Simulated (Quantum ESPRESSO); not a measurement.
# CrSe2 (P-3m1) in Quantum ESPRESSO: Hubbard U by linear response with LDA+U

Aim: the Hubbard U by linear response of CrSe2 with LDA+U.

Everything below comes from runs of Quantum ESPRESSO 7.5. Logs are shortened: lines on timing, memory, paths and dates and some standing lists are left out, and cuts for length are marked.

## (1) The structure

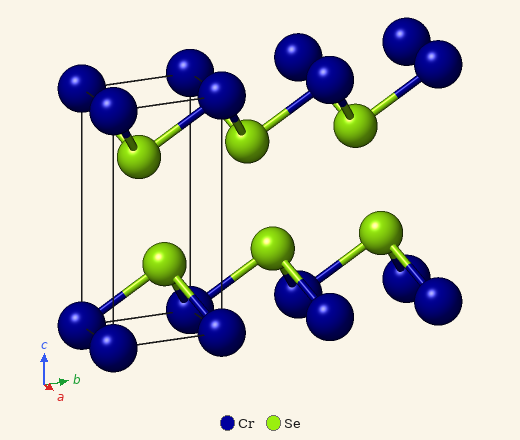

The structure, seen slightly off an axis (chromium blue, selenium green).

The cell comes from a database or a generator and needn't be the stable form of this composition.

## (2) Hubbard U by linear response, LDA+U, collinear spin, ferromagnetic start

Contents of pw.in:

```
&CONTROL
  calculation = 'scf'
  prefix = 'pwscf'
  outdir = './tmp'
  pseudo_dir = './pseudo'
  tprnfor = .true.
  tstress = .true.
  disk_io = 'low'
/
&SYSTEM
  ibrav = 0
  nat = 3
  ntyp = 2
  ecutwfc = 36
  ecutrho = 216
  nbnd = 23
  occupations = 'smearing'
  smearing = 'mv'
  degauss = 0.01469973
  nspin = 2
  starting_magnetization(1) = 0.2143
  starting_magnetization(2) = 0
/
&ELECTRONS
  conv_thr = 6d-10
  electron_maxstep = 120
  mixing_beta = 0.3
/
ATOMIC_SPECIES
Cr    51.9961 Cr.LDA_PW-JTH.UPF
Se    78.9710 Se.LDA_PW-JTH.UPF
CELL_PARAMETERS angstrom
   3.5280658036    0.0000000000    0.0000000000
  -1.7640329018    3.0553946121    0.0000000000
   0.0000000000    0.0000000000    5.7730268628
ATOMIC_POSITIONS crystal
Cr     0.0000000000    0.0000000000    0.0000000000
Se     0.3333333333    0.6666666667    0.2471489900
Se     0.6666666667    0.3333333333    0.7528510100
K_POINTS automatic
8 8 4 0 0 0
HUBBARD {ortho-atomic}
U Cr-3d 0.0001
```

Contents of scf2.in:

```
&CONTROL
  calculation = 'scf'
  prefix = 'pwscf'
  outdir = './tmp'
  pseudo_dir = './pseudo'
  tprnfor = .true.
  tstress = .true.
  disk_io = 'low'
/
&SYSTEM
  ibrav = 0
  nat = 3
  ntyp = 2
  ecutwfc = 36
  ecutrho = 216
  nbnd = 23
  occupations = 'smearing'
  smearing = 'mv'
  degauss = 0.01469973
  nspin = 2
  starting_magnetization(1) = 0.2143
  starting_magnetization(2) = 0
/
&ELECTRONS
  conv_thr = 1d-13
  electron_maxstep = 120
  mixing_beta = 0.3
  startingpot = 'file'
  startingwfc = 'file'
/
ATOMIC_SPECIES
Cr    51.9961 Cr.LDA_PW-JTH.UPF
Se    78.9710 Se.LDA_PW-JTH.UPF
CELL_PARAMETERS angstrom
   3.5280658036    0.0000000000    0.0000000000
  -1.7640329018    3.0553946121    0.0000000000
   0.0000000000    0.0000000000    5.7730268628
ATOMIC_POSITIONS crystal
Cr     0.0000000000    0.0000000000    0.0000000000
Se     0.3333333333    0.6666666667    0.2471489900
Se     0.6666666667    0.3333333333    0.7528510100
K_POINTS automatic
8 8 4 0 0 0
HUBBARD {ortho-atomic}
U Cr-3d 0.0001
```

Contents of hp.in:

```
&INPUTHP
  prefix = 'pwscf'
  outdir = './tmp'
  nq1 = 1
  nq2 = 1
  nq3 = 1
  conv_thr_chi = 1d-06
  niter_max = 80
  iverbosity = 1
  alpha_mix(1) = 0.15
/
```

Potentials or basis: JTH 2.0 LDA.

Launch:

```console
$ OMP_NUM_THREADS=1 pw.x -in pw.in > pw.out
$ OMP_NUM_THREADS=1 pw.x -in scf2.in > scf2.out
$ OMP_NUM_THREADS=1 hp.x -in hp.in > hp.out
```

pw.out:

```text
This program is part of the open-source Quantum ESPRESSO suite
     for quantum simulation of materials; please cite
         "P. Giannozzi et al., J. Phys.:Condens. Matter 21 395502 (2009);
         "P. Giannozzi et al., J. Phys.:Condens. Matter 29 465901 (2017);
         "P. Giannozzi et al., J. Chem. Phys. 152 154105 (2020);
     in publications or presentations arising from this work. More details at

     file Cr.LDA_PW-JTH.UPF: wavefunction(s)  3S 4S 3P 0P 3D 0D renormalized
     file Se.LDA_PW-JTH.UPF: wavefunction(s)  0S 4P 0P renormalized
     Message from routine setup:
     using ibrav=0 with symmetry is DISCOURAGED, use correct ibrav instead

     G-vector sticks info
     --------------------
     sticks:   dense  smooth     PW     G-vecs:    dense   smooth      PW
     Sum         661     439    139                22575    12287    2093

     Using Slab Decomposition

     bravais-lattice index     =            0
     lattice parameter (alat)  =       6.6671  a.u.
     unit-cell volume          =     419.9564 (a.u.)^3
     number of atoms/cell      =            3
     number of atomic types    =            2
     number of electrons       =        26.00
     number of Kohn-Sham states=           23
     kinetic-energy cutoff     =      36.0000  Ry
     charge density cutoff     =     216.0000  Ry
     scf convergence threshold =      6.0E-10
     mixing beta               =       0.3000
     number of iterations used =            8  plain     mixing
     Exchange-correlation= SLA PW NOGX NOGC
                           (   1   4   0   0   0   0   0)
     Hubbard projectors: ortho-atomic
     Hubbard parameters of DFT+U (Dudarev formulation) in eV:
     U(Cr-3d) =  0.0001

     Internal variables: lda_plus_u =T, lda_plus_u_kind = 0

     Internal variables: orbital_resolved =F, hub_pot_fix =F, apply_U = F

     celldm(1)=   6.667078  celldm(2)=   0.000000  celldm(3)=   0.000000
     celldm(4)=   0.000000  celldm(5)=   0.000000  celldm(6)=   0.000000

     crystal axes: (cart. coord. in units of alat)
               a(1) = (   1.000000   0.000000   0.000000 )
               a(2) = (  -0.500000   0.866025   0.000000 )
               a(3) = (   0.000000   0.000000   1.636315 )

     reciprocal axes: (cart. coord. in units 2 pi/alat)
               b(1) = (  1.000000  0.577350 -0.000000 )
               b(2) = (  0.000000  1.154701  0.000000 )
               b(3) = (  0.000000 -0.000000  0.611129 )

     PseudoPot. # 1 for Cr read from file:
     Cr.LDA_PW-JTH.UPF
     Pseudo is Projector augmented-wave + core cor, Zval = 14.0
     Generated using ATOMPAW code
     Shape of augmentation charge: SINC**2
     Using radial grid of 1031 points,  6 beta functions with:
                l(1) =   0
                l(2) =   0
                l(3) =   1
                l(4) =   1
                l(5) =   2
                l(6) =   2
     Q(r) pseudized with 0 coefficients

     PseudoPot. # 2 for Se read from file:
     Se.LDA_PW-JTH.UPF
     Pseudo is Projector augmented-wave + core cor, Zval =  6.0
     Generated using ATOMPAW code
     Shape of augmentation charge: BESSEL
     Using radial grid of 1059 points,  4 beta functions with:
                l(1) =   0
                l(2) =   0
                l(3) =   1
                l(4) =   1
     Q(r) pseudized with 0 coefficients

     atomic species   valence    mass     pseudopotential
     Cr               14.00    51.99610     Cr( 1.00)
     Se                6.00    78.97100     Se( 1.00)

     Starting magnetic structure
     atomic species   magnetization
     Cr              0.214
     Se              0.000

     12 Sym. Ops., with inversion, found

   Cartesian axes

     site n.     atom                  positions (alat units)
         1        Cr     tau(   1) = (   0.0000000   0.0000000   0.0000000  )
         2        Se     tau(   2) = (  -0.0000000   0.5773503   0.4044136  )
         3        Se     tau(   3) = (   0.5000000   0.2886751   1.2319014  )

     number of k points=    35  Marzari-Vanderbilt smearing, width (Ry)=  0.0147
                       cart. coord. in units 2pi/alat
        k(    1) = (   0.0000000   0.0000000   0.0000000), wk =   0.0039062
        k(    2) = (   0.0000000   0.0000000   0.1527823), wk =   0.0078125
        k(    3) = (   0.0000000   0.0000000  -0.3055646), wk =   0.0039062
        k(    4) = (   0.0000000   0.1443376   0.0000000), wk =   0.0234375
        k(    5) = (   0.0000000   0.1443376   0.1527823), wk =   0.0234375
        k(    6) = (   0.0000000   0.1443376  -0.3055646), wk =   0.0234375
[... 27 lines left out ...]
        k(   34) = (  -0.1250000   0.3608439  -0.1527823), wk =   0.0468750
        k(   35) = (  -0.1250000   0.5051815  -0.1527823), wk =   0.0468750

     Dense  grid:    22575 G-vectors     FFT dimensions: (  32,  32,  54)

     Smooth grid:    12287 G-vectors     FFT dimensions: (  25,  25,  45)

     Check: negative core charge=   -0.000007
     Generating pointlists ...
     new r_m :   0.2908 (alat units)  1.9386 (a.u.) for type    1
     new r_m :   0.2908 (alat units)  1.9386 (a.u.) for type    2

     Initial potential from superposition of free atoms

     starting charge      25.9987, renormalised to      26.0000

     negative rho (up, down):  1.359E-04 1.801E-04

     STARTING HUBBARD OCCUPATIONS:

     =================== HUBBARD OCCUPATIONS ===================
     ------------------------ ATOM    1 ------------------------
     Tr[ns(  1)] (up, down, total) =   5.00000  0.00000  5.00000
     Atomic magnetic moment for atom   1 =   5.00000
     SPIN  1
     eigenvalues:
       1.000  1.000  1.000  1.000  1.000
     eigenvectors (columns):
       1.000  0.000  0.000  0.000  0.000
       0.000  1.000  0.000  0.000  0.000
       0.000  0.000  1.000  0.000  0.000
       0.000  0.000  0.000  1.000  0.000
       0.000  0.000  0.000  0.000  1.000
     occupation matrix ns (before diag.):
       1.000  0.000  0.000  0.000  0.000
       0.000  1.000  0.000  0.000  0.000
[... 6 lines left out ...]
     eigenvectors (columns):
       1.000  0.000  0.000  0.000  0.000
       0.000  1.000  0.000  0.000  0.000
       0.000  0.000  1.000  0.000  0.000
       0.000  0.000  0.000  1.000  0.000
       0.000  0.000  0.000  0.000  1.000
     occupation matrix ns (before diag.):
       0.000  0.000  0.000  0.000  0.000
       0.000  0.000  0.000  0.000  0.000
       0.000  0.000  0.000  0.000  0.000
       0.000  0.000  0.000  0.000  0.000
       0.000  0.000  0.000  0.000  0.000

     Number of occupied Hubbard levels =    5.0000

     Atomic wfc used for Hubbard projectors are orthogonalized

     Starting wfcs are   34 randomized atomic wfcs

     Self-consistent Calculation

     iteration #  1     ecut=    36.00 Ry     beta= 0.30
     Davidson diagonalization with overlap
     ethr =  1.00E-02,  avg # of iterations =  6.1

     =================== HUBBARD OCCUPATIONS ===================
     ------------------------ ATOM    1 ------------------------
     Tr[ns(  1)] (up, down, total) =   2.72354  0.76076  3.48430
     Atomic magnetic moment for atom   1 =   1.96278
     SPIN  1
     eigenvalues:
       0.368  0.368  0.529  0.729  0.729
     eigenvectors (columns):
       0.000 -0.000  1.000  0.000  0.000
      -0.731 -0.393  0.000 -0.171 -0.532
      -0.393  0.731  0.000 -0.532  0.171
      -0.265  0.492 -0.000  0.789 -0.255
[... 165 lines left out ...]
     iteration # 13     ecut=    36.00 Ry     beta= 0.30
     Davidson diagonalization with overlap
     ethr =  4.58E-11,  avg # of iterations =  1.7

     negative rho (up, down):  1.808E-04 5.197E-04

     Magnetic moment per site  (integrated on atomic sphere of radius R)
     atom   1 (R=0.291)  charge= 12.1044  magn=  2.3141
     atom   2 (R=0.291)  charge=  3.6756  magn= -0.1515
     atom   3 (R=0.291)  charge=  3.6756  magn= -0.1515

     End of self-consistent calculation

     =================== HUBBARD OCCUPATIONS ===================
     ------------------------ ATOM    1 ------------------------
     Tr[ns(  1)] (up, down, total) =   3.75180  1.23376  4.98557
     Atomic magnetic moment for atom   1 =   2.51804
     SPIN  1
     eigenvalues:
       0.582  0.582  0.857  0.857  0.874
     eigenvectors (columns):
       0.000 -0.000  0.000 -0.000  1.000
      -0.753 -0.358  0.173 -0.524 -0.000
      -0.358  0.753  0.524  0.173 -0.000
      -0.237  0.498 -0.792 -0.262  0.000
      -0.498 -0.237 -0.262  0.792  0.000
     occupation matrix ns (before diag.):
       0.874  0.000  0.000  0.000  0.000
       0.000  0.666  0.000 -0.000 -0.126
[... 6 lines left out ...]
     eigenvectors (columns):
       1.000 -0.000  0.000 -0.000  0.000
       0.000  0.286 -0.458 -0.784 -0.306
      -0.000  0.458  0.286 -0.306  0.784
      -0.000 -0.714 -0.446 -0.197  0.503
      -0.000 -0.446  0.714 -0.503 -0.197
     occupation matrix ns (before diag.):
       0.145  0.000  0.000  0.000  0.000
       0.000  0.320  0.000 -0.000  0.104
       0.000  0.000  0.320  0.104  0.000
       0.000 -0.000  0.104  0.224 -0.000
       0.000  0.104  0.000 -0.000  0.224

     Number of occupied Hubbard levels =    4.9856

 ------ SPIN UP ------------

          k = 0.0000 0.0000 0.0000 (  1521 PWs)   bands (ev):

   -64.1932 -35.8660 -35.8586 -35.8586  -6.3897  -4.6522   2.2750   4.7791
     4.7791   6.6184   6.6184   7.0308   8.3838   8.3838   8.5026  10.3645
    10.3645  13.3441  13.6094  16.8894  16.8894  18.7752  19.9610
[... 75 lines left out ...]
   -64.1914 -35.8845 -35.8652 -35.8616  -4.6614  -4.4925   2.2864   3.4521
     4.8102   4.8965   5.8721   6.4315   6.7782   7.1395   7.4475  10.0187
    10.1940  12.9354  13.9551  15.8907  16.5589  17.5007  19.0276

          k = 0.0000-0.5774-0.3056 (  1524 PWs)   bands (ev):

   -64.1914 -35.8846 -35.8652 -35.8615  -4.6358  -4.5035   2.2279   3.0973
     4.8281   4.9031   6.4966   6.6246   6.7753   7.1392   7.4120   9.8973
    10.2916  13.2555  13.3050  14.7695  16.2466  18.7518  20.2713

          k = 0.1250 0.2165 0.0000 (  1535 PWs)   bands (ev):
[... 115 lines left out ...]
   -64.1914 -35.8825 -35.8673 -35.8617  -4.6804  -4.4877   2.6162   3.4997
     4.8175   4.8893   5.4660   5.6843   7.1589   7.2408   7.5306   9.6555
    10.2276  13.5616  15.0222  16.0887  16.3124  17.1282  19.7127

 ------ SPIN DOWN ----------

          k = 0.0000 0.0000 0.0000 (  1521 PWs)   bands (ev):

   -61.7697 -33.5312 -33.4918 -33.4918  -6.4487  -4.7732   2.4504   5.5553
     5.5553   8.2746   8.2746   8.3895   8.6302   8.6302   8.9928  11.1855
    11.1855  13.4862  13.8089  17.1304  17.1304  19.2566  20.3410
[... 75 lines left out ...]
   -61.7676 -33.5259 -33.5224 -33.4995  -4.7689  -4.5936   2.4858   3.4918
     5.2311   5.5506   6.1480   6.4297   8.3366   9.3939   9.6383  11.1454
    11.1783  13.2195  14.2889  16.1020  16.9688  17.7238  19.2114

          k = 0.0000-0.5774-0.3056 (  1524 PWs)   bands (ev):

   -61.7676 -33.5258 -33.5225 -33.4995  -4.7336  -4.6159   2.4375   3.1056
     5.4547   5.4762   6.6074   6.7517   8.2212   9.3880   9.6277  10.8874
    11.4826  13.2977  13.6861  14.8893  16.9588  19.0452  20.3780

          k = 0.1250 0.2165 0.0000 (  1535 PWs)   bands (ev):
[... 115 lines left out ...]
   -61.7676 -33.5259 -33.5202 -33.5019  -4.7877  -4.5877   2.8096   3.5852
     5.2109   5.4238   5.7260   5.9669   8.8097   9.3877   9.5899  10.7172
    11.3359  13.8201  15.3631  16.3157  16.5628  17.4212  19.8392

     the Fermi energy is     7.7397 ev

!    total energy              =    -609.99986715 Ry
     total all-electron energy =      -609.999867 Ry
     estimated scf accuracy    <          4.4E-10 Ry
     smearing contrib. (-TS)   =       0.00050231 Ry
     internal energy E=F+TS    =    -610.00036946 Ry

     The total energy is F=E-TS. E is the sum of the following terms:
     one-electron contribution =    -139.10581628 Ry
     hartree contribution      =      74.47074072 Ry
     xc contribution           =     -41.72518792 Ry
     ewald contribution        =    -119.50823393 Ry
     Hubbard energy            =       0.00000627 Ry
     one-center paw contrib.   =    -384.13187833 Ry

     total magnetization       =     2.14 Bohr mag/cell
     absolute magnetization    =     2.97 Bohr mag/cell

     convergence has been achieved in  13 iterations

     negative rho (up, down):  1.808E-04 5.197E-04

     Forces acting on atoms (cartesian axes, Ry/au):

     atom    1 type  1   force =     0.00000000    0.00000000    0.00000000
     atom    2 type  2   force =     0.00000000    0.00000000   -0.01036875
     atom    3 type  2   force =     0.00000000    0.00000000    0.01036875

     Total force =     0.014664     Total SCF correction =     0.000006

     Computing stress (Cartesian axis) and pressure

     negative rho (up, down):  1.808E-04 5.197E-04
          total   stress  (Ry/bohr**3)                   (kbar)     P=      -67.60
  -0.00049333  -0.00000000   0.00000000          -72.57       -0.00        0.00
  -0.00000000  -0.00049333   0.00000000           -0.00      -72.57        0.00
   0.00000000   0.00000000  -0.00039188            0.00        0.00      -57.65

=------------------------------------------------------------------------------=
   JOB DONE.
=------------------------------------------------------------------------------=
```

Run time: 3.9 min. Hardware: 1 thread of Arm Neoverse V2, shared host; peak memory 0.17 GiB.

Results:

```yaml
Free_energy: -8299.4710 eV
Largest_force: 0.267 eV/Å
Band_gap_on_the_k_mesh: none (metal or under the smearing width)
Net_moment: 2.14 μB per cell
Absolute_moment: 2.97 μB per cell
Site_moments: Cr +2.31; Se -0.15 μB
Valence_electrons_inside_the_program's_atomic_spheres: Cr 12.10; Se 3.68
Hubbard_U_from_linear_response: 4.24 eV
```

Forces on the atoms (eV/Å):
```
Cr   0.000  0.000  0.000
Se   0.000  0.000 -0.267
Se   0.000  0.000  0.267
```

Eigenvalues of the final occupation matrices:
| site | spin | trace | eigenvalues |
| --- | --- | --- | --- |
| Cr 1 3d | 1 | 3.75 | 0.58 0.58 0.86 0.86 0.87 |
| Cr 1 3d | 2 | 1.23 | 0.15 0.16 0.16 0.39 0.39 |

Hubbard U from linear response:
| site | manifold | U (eV) |
| --- | --- | --- |
| 1 | Cr-3d | 4.24 |
On the first site the bare response is -0.698 and the screened one -0.176 eV⁻¹.

Caveat: the cutoff is too short for stress, so the log's stress isn't used; the computed U isn't converged in cell size; the cutoff is low for these files, which shifts pressure and relaxed volume; only a ferromagnetic start was run, and an antiferromagnetic order may lie lower in energy. The state reached can hang on the start; a lower one may exist.
